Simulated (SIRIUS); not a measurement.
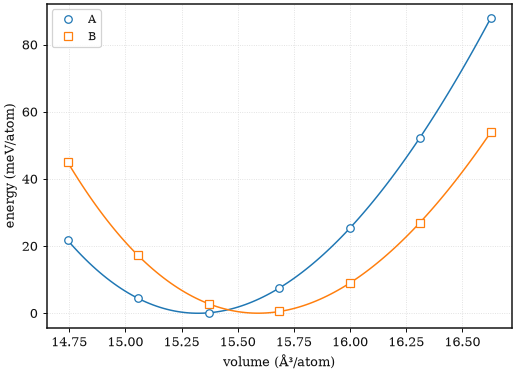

The figure compares two calculations of the energy against volume, each curve from its own zero. The first is for NbIr, space group P4/mmm (No. 123).

The cell holds 2 atoms.

Method: all-electron LAPW DFT, no spin polarisation; energies at scaled volumes of the given cell, shape and fractions fixed, counted from the fit's minimum, third-order Birch-Murnaghan fit (SIRIUS 7.12.0). Level: PBEsol.

k mesh 6×6×5; occupations Fermi–Dirac; smearing width 0.05 eV; potentials all electron FP LAPW; program settings basis apw+lo standard, gk cutoff 3.55 1/bohr, pw cutoff 20 1/bohr.

In the second, the level changes from PBEsol to LDA.

> Which of A and B is the second calculation, and what did the change do?

A. The equilibrium volume falls from 15.59 to 15.32 Å³/atom (−1.7 %) and the bulk modulus rises from 282 to 295 GPa (+4.6 %).

For both, limits of the calculation: coarse k mesh; shape and atomic fractions are frozen while scaling, which makes layered, chain and framework solids too stiff.

V0 and the bulk modulus come from third-order Birch–Murnaghan fits.

Wall time of the runs with 2 atoms in the input: LDA equation of state, 7.8 min; PBEsol equation of state, 8.2 min. They ran on 2 threads of Arm Neoverse V1. Each time covers all that its run computed. The hosts were shared with other jobs, which can slow a run.
